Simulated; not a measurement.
## Run report: Pt$_{16}$H, geometry relaxation (part 3 of 3)

Continued. System: Pt$_{16}$H (slab, 17 atoms in the cell). Method: DFT PBE+D3(BJ), scalar-relativistic, plane waves, PAW, no spin polarisation; cutoff 420 eV, 6×6×1 k-mesh, Gaussian smearing of 0.1 eV. The structure derives from an entry of the Crystallography Open Database. The input holds or restrains some coordinates.

Geometry of the input (Å; fractional positions):
```
5.5559  0.0000  0.0000
-2.7779  4.8115  0.0000
0.0000  0.0000  25.8045
Pt 0.3333  0.1667  0.3294
Pt 0.3333  0.6667  0.3294
Pt 0.8333  0.1667  0.3294
Pt 0.8333  0.6667  0.3294
Pt 0.6667  0.3333  0.4173
Pt 0.6667  0.8333  0.4173
Pt 0.1667  0.3333  0.4173
Pt 0.1667  0.8333  0.4173
Pt -0.0000  0.5000  0.5046
Pt 0.0000  0.0000  0.5046
Pt 0.5000  0.5000  0.5046
Pt 0.5000  0.0000  0.5046
Pt 0.3333  0.6667  0.5935
Pt 0.3333  0.1667  0.5935
Pt 0.8333  0.6667  0.5935
Pt 0.8333  0.1667  0.5935
H  0.3333  0.6667  0.6586
```

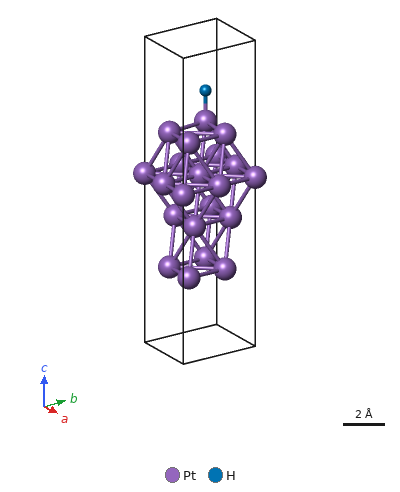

*The geometry at step 3 of the log (ball-and-stick view of the cell of the calculation, with the vacuum cut short, seen slightly off an axis).*

Output, continued
```
--- Relaxed structure (4 steps of the walk, 4 accepted, 0 SCFs on fresh bases) ---
  F+E_penalty+E_count = -200389.17316935 eV   max|allowed force component| = 2.111e-2 eV/Å
  atoms:
    - { symbol: Pt, position: [0.3333333333333333, 0.16666666666666663, 0.329399325] }
    - { symbol: Pt, position: [0.3333333333333333, 0.6666666666666666, 0.329399325] }
    - { symbol: Pt, position: [0.8333333333333333, 0.16666666666666663, 0.329399325] }
    - { symbol: Pt, position: [0.8333333333333335, 0.6666666666666666, 0.329399325] }
    - { symbol: Pt, position: [0.6666666666666667, 0.3333333333333333, 0.41729786710000005] }
    - { symbol: Pt, position: [0.6666666666666667, 0.8333333333333334, 0.41729786710000005] }
    - { symbol: Pt, position: [0.16666666666666669, 0.33333333333333326, 0.41729786710000005] }
    - { symbol: Pt, position: [0.16666666666666663, 0.8333333333333334, 0.41729786710000005] }
    - { symbol: Pt, position: [0.0017759536883302784, 0.5008879768441651, 0.5051151336164837] }
    - { symbol: Pt, position: [6.423336162742282e-18, -3.4861208410972197e-17, 0.5044483231260161] }
    - { symbol: Pt, position: [0.4991120231558348, 0.5008879768441651, 0.5051151336164837] }
    - { symbol: Pt, position: [0.4991120231558348, -0.0017759536883303617, 0.5051151336164837] }
    - { symbol: Pt, position: [0.3333333333333333, 0.6666666666666666, 0.5975868124588755] }
    - { symbol: Pt, position: [0.33385789514439923, 0.16692894757219962, 0.5932941756663556] }
    - { symbol: Pt, position: [0.8330710524278004, 0.6661421048556007, 0.5932941756663556] }
    - { symbol: Pt, position: [0.8330710524278003, 0.16692894757219962, 0.5932941756663556] }
    - { symbol: H, position: [0.3333333333333333, 0.6666666666666666, 0.6577004899175194] }
```

Trajectory as extended XYZ (Å, eV, eV/Å), 4 frames, from step=1 to step=4
```
17
Lattice="5.5559 0.0000 0.0000 -2.7779 4.8115 0.0000 0.0000 0.0000 25.8045" Properties=species:S:1:pos:R:3:forces:R:3 step=1 energy=-200389.02535
Pt    1.3890    0.8019    8.5000   -0.0452  -0.0261  -0.2387
Pt    0.0000    3.2077    8.5000    0.0000   0.0000  -0.1741
Pt    4.1669    0.8019    8.5000    0.0452  -0.0261  -0.2387
Pt    2.7779    3.2077    8.5000    0.0000   0.0522  -0.2387
Pt    2.7779    1.6038   10.7682    0.0000   0.0000  -0.1381
Pt    1.3890    4.0096   10.7682    0.0025   0.0014   0.2497
Pt    0.0000    1.6038   10.7682    0.0000  -0.0028   0.2497
Pt   -1.3890    4.0096   10.7682   -0.0025   0.0014   0.2497
Pt   -1.3890    2.4058   13.0210    0.0164   0.0094   0.0130
Pt    0.0000    0.0000   13.0210    0.0000   0.0000   0.0112
Pt    1.3890    2.4058   13.0210   -0.0164   0.0094   0.0130
Pt    2.7779    0.0000   13.0210    0.0000  -0.0189   0.0130
Pt    0.0000    3.2077   15.3151    0.0000   0.0000   2.1607
Pt    1.3890    0.8019   15.3151    0.0280   0.0162  -0.0867
Pt    2.7779    3.2077   15.3151    0.0000  -0.0323  -0.0867
Pt    4.1669    0.8019   15.3151   -0.0280   0.0162  -0.0867
H     0.0000    3.2077   16.9951    0.0000   0.0000  -1.6718
17
Lattice="5.5559 0.0000 0.0000 -2.7779 4.8115 0.0000 0.0000 0.0000 25.8045" Properties=species:S:1:pos:R:3:forces:R:3 step=2 energy=-200389.15751
Pt    1.3890    0.8019    8.5000   -0.0483  -0.0279  -0.2432
Pt    0.0000    3.2077    8.5000    0.0000   0.0000  -0.1736
Pt    4.1669    0.8019    8.5000    0.0483  -0.0279  -0.2432
Pt    2.7779    3.2077    8.5000    0.0000   0.0558  -0.2432
Pt    2.7779    1.6038   10.7682    0.0000   0.0000   0.0072
Pt    1.3890    4.0096   10.7682   -0.0172  -0.0099   0.3771
Pt    0.0000    1.6038   10.7682    0.0000   0.0198   0.3771
Pt   -1.3890    4.0096   10.7682    0.0172  -0.0099   0.3771
Pt   -1.3809    2.4104   13.0457    0.0183   0.0106  -0.0354
Pt    0.0000    0.0000   13.0266    0.0000   0.0000  -0.0711
Pt    1.3809    2.4104   13.0457   -0.0183   0.0106  -0.0354
Pt    2.7779   -0.0093   13.0457    0.0000  -0.0211  -0.0354
Pt    0.0000    3.2077   15.4717    0.0000   0.0000  -0.8509
Pt    1.3909    0.8031   15.3158    0.0059   0.0034   0.0356
Pt    2.7779    3.2054   15.3158    0.0000  -0.0068   0.0356
Pt    4.1649    0.8031   15.3158   -0.0059   0.0034   0.0356
H     0.0000    3.2077   16.9882    0.0000   0.0000   0.6869
17
Lattice="5.5559 0.0000 0.0000 -2.7779 4.8115 0.0000 0.0000 0.0000 25.8045" Properties=species:S:1:pos:R:3:forces:R:3 step=3 energy=-200389.17313
Pt    1.3890    0.8019    8.5000   -0.0486  -0.0280  -0.2429
Pt    0.0000    3.2077    8.5000    0.0000   0.0000  -0.1700
Pt    4.1669    0.8019    8.5000    0.0486  -0.0280  -0.2429
Pt    2.7779    3.2077    8.5000    0.0000   0.0561  -0.2429
Pt    2.7779    1.6038   10.7682    0.0000   0.0000  -0.0620
Pt    1.3890    4.0096   10.7682   -0.0163  -0.0094   0.3013
Pt    0.0000    1.6038   10.7682    0.0000   0.0188   0.3013
Pt   -1.3890    4.0096   10.7682    0.0163  -0.0094   0.3013
Pt   -1.3816    2.4100   13.0343   -0.0146  -0.0084   0.0055
Pt    0.0000    0.0000   13.0171    0.0000   0.0000   0.0209
Pt    1.3816    2.4100   13.0343    0.0146  -0.0084   0.0055
Pt    2.7779   -0.0085   13.0343    0.0000   0.0169   0.0055
Pt    0.0000    3.2077   15.4205    0.0000   0.0000   0.0203
Pt    1.3912    0.8032   15.3097   -0.0039  -0.0023  -0.0057
Pt    2.7779    3.2052   15.3097    0.0000   0.0045  -0.0057
Pt    4.1647    0.8032   15.3097    0.0039  -0.0023  -0.0057
H     0.0000    3.2077   16.9717    0.0000   0.0000   0.0150
17
Lattice="5.5559 0.0000 0.0000 -2.7779 4.8115 0.0000 0.0000 0.0000 25.8045" Properties=species:S:1:pos:R:3:forces:R:3 step=4 energy=-200389.17317
Pt    1.3890    0.8019    8.5000   -0.0486  -0.0280  -0.2428
Pt    0.0000    3.2077    8.5000    0.0000   0.0000  -0.1697
Pt    4.1669    0.8019    8.5000    0.0486  -0.0280  -0.2428
Pt    2.7779    3.2077    8.5000    0.0000   0.0561  -0.2428
Pt    2.7779    1.6038   10.7682    0.0000   0.0000  -0.0625
Pt    1.3890    4.0096   10.7682   -0.0163  -0.0094   0.3008
Pt    0.0000    1.6038   10.7682    0.0000   0.0188   0.3008
Pt   -1.3890    4.0096   10.7682    0.0163  -0.0094   0.3008
Pt   -1.3816    2.4100   13.0343   -0.0147  -0.0085   0.0057
Pt    0.0000    0.0000   13.0171    0.0000   0.0000   0.0211
Pt    1.3816    2.4100   13.0343    0.0147  -0.0085   0.0057
Pt    2.7779   -0.0085   13.0343    0.0000   0.0169   0.0057
Pt    0.0000    3.2077   15.4205    0.0000   0.0000   0.0206
Pt    1.3912    0.8032   15.3097   -0.0039  -0.0022  -0.0053
Pt    2.7779    3.2052   15.3097    0.0000   0.0045  -0.0053
Pt    4.1647    0.8032   15.3097    0.0039  -0.0022  -0.0053
H     0.0000    3.2077   16.9717    0.0000   0.0000   0.0152
```

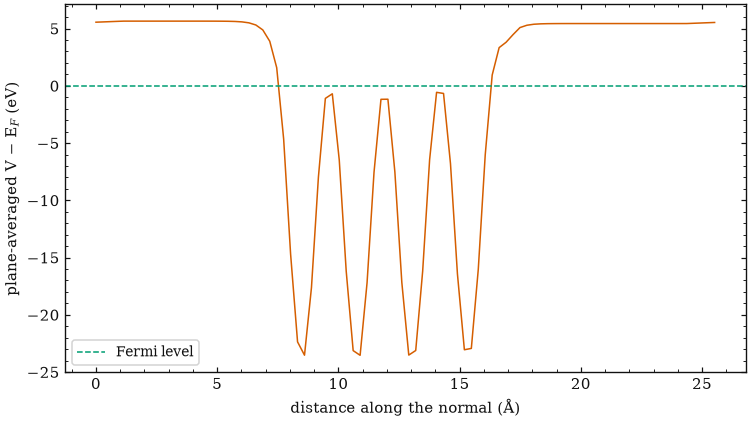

*Plane average of the electrostatic potential energy of an electron across the cell, from the Fermi level.*

The vacuum level lies 5.44 eV above the Fermi level on the upper side and 5.65 eV on the lower.

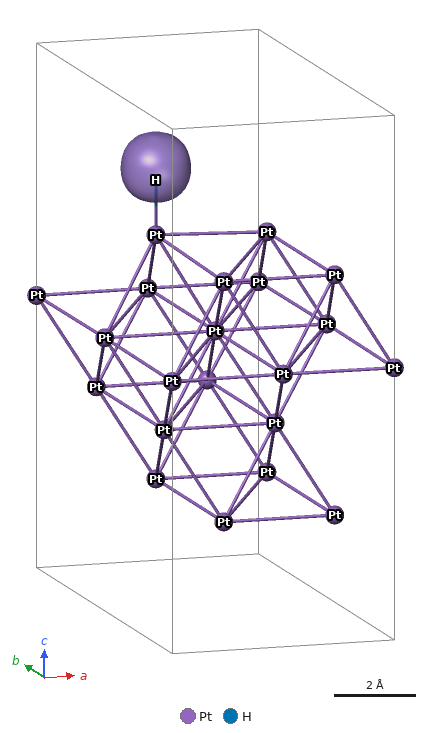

*Isosurface of the electron localisation function at 0.65 (purple), seen at an oblique angle. Core shells and regions of very low density are left out. Sticks mark near contacts.*

Profiles from the grid: Pt–H (1.55 Å): the ELF climbs to about 1 towards the hydrogen, as it does in any bond to H. Pt–Pt (2.76 Å): the ELF is about 0.30 at the midpoint (no shared electron pair). In a PAW calculation such maps are meaningful between the atoms, not at the nuclei.

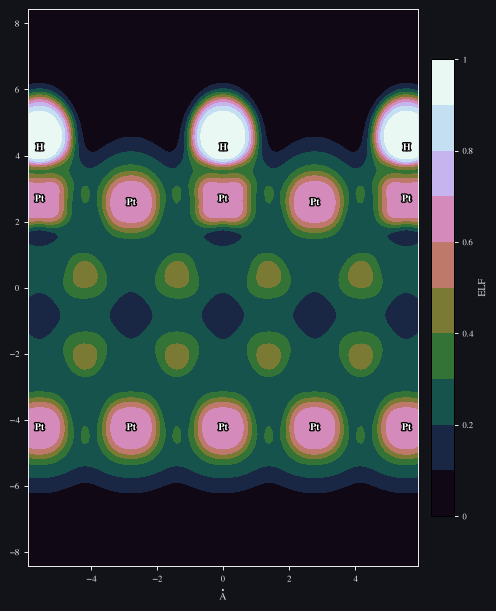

*Electron localisation function on the (010) plane of the calculation cell, a cut from vacuum to vacuum.*

Atoms in the plane: Pt and H. Pt–H (1.55 Å): the ELF climbs to about 1 towards the hydrogen. Pt–Pt (2.78 Å): the ELF is about 0.30 at the midpoint; no localised pair between them. The strong features right at Pt lie inside the PAW spheres (semicore, d or f shells) and say nothing about bonding.

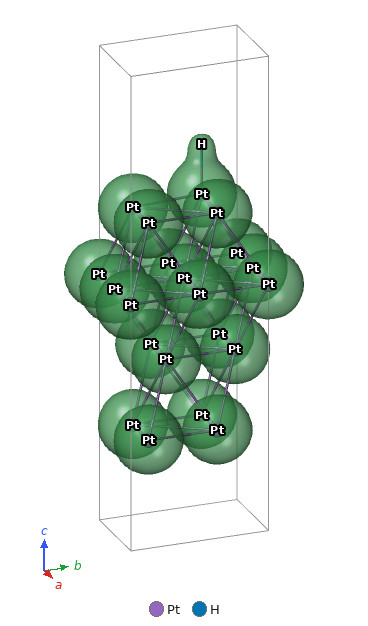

*Isosurface of the valence charge density (pseudo) at 0.6 e/Å³ (green), seen slightly off an axis. Sticks mark near contacts.*

At this value the density breaks into separate islands; it holds about 80 % of the electrons treated as valence (semicore included). It is pinched off along the Pt–Pt (2.76 Å) and Pt–Pt (2.87 Å) contacts. On the grid the lowest density along these lines, outside the cores, is 1.2 e/Å³ (Pt–H, 1.55 Å), 0.39 e/Å³ (Pt–Pt, 2.76 Å) and 0.31 e/Å³ (Pt–Pt, 2.87 Å).

Key numbers

| quantity | value |
| --- | --- |
| outcome | converged under the restraints of the input |
| electrons treated | 289 |
| free energy | −200389.1732 eV |
| work function, top face | 5.44 eV |
| work function, bottom face | 5.65 eV |
| Fermi energy | 4.569 eV |
| gap on the k-point mesh | none (metallic) |
| final volume | 689.82 Å³ |
| work function (upper face) | 5.44 eV |
| largest force (length of the vector) at the end, held atoms and coordinates included | 0.301 eV/Å |
| hardware | 4 threads of Intel Xeon (Sapphire Rapids), 64 GiB of memory available, shared host |
| wall time | 76 s (CPU time 4.9 min) |
| peak memory | 2.6 GiB |

Spin–orbit coupling is left out, which matters for Pt.
